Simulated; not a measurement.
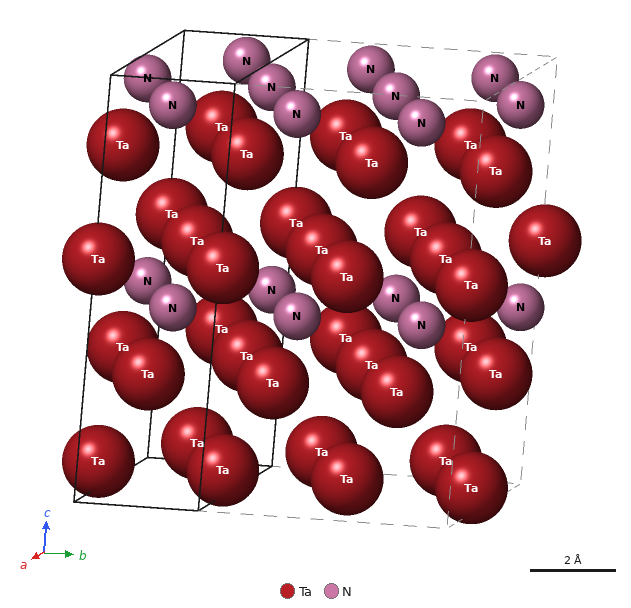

Drawn in the spheres-only manner and seen slightly off an axis. The conventional unit cell (solid box) is repeated to 1×3×1 cells.

Ta2N, space group Cm (No. 8), a = 5.37 Å, b = 3.10 Å, c = 10.13 Å, α = 90.00°, β = 105.38°, γ = 90.00°.

Electronic-structure method: unnamed code, DFT PBE, scalar-relativistic, plane waves, PAW. Parameters: wavefunction cutoff 420 eV, k-points about 0.14 Å⁻¹ apart, Gaussian smearing of 0.15 eV, no spin polarisation.

> Is the electronic structure metallic or gapped?

No gap: in this calculation bands cross the Fermi level.

> Give the pressure and its sign.

The computed pressure is 31.8 GPa (compressed: it would expand). The stress isn't hydrostatic: its largest component is 65.7 GPa in size.

Provenance: a structure listed in the Materials Project. The cell was then strained or its atoms displaced on purpose. A calculation with the program used it as input.

At this level of theory the run's own cell isn't at rest (compressed, at 32 GPa and forces up to 25.6 eV/Å), so its distances can differ from those at equilibrium, the more so the softer the solid.

Run time: the PBE single point behind this (6 atoms in its input) needed 2.7 min of wall time on 2 threads of Intel Xeon at 2.5 GHz (Skylake/Cascade Lake), with a peak memory of 1.6 GiB. Command: `dft run input.yaml --threads 2 --pin off --max-ram 5120MiB --backend cpu --events-out ev --progress --plain --runs-dir out`. The host was shared, and the program was a development build.
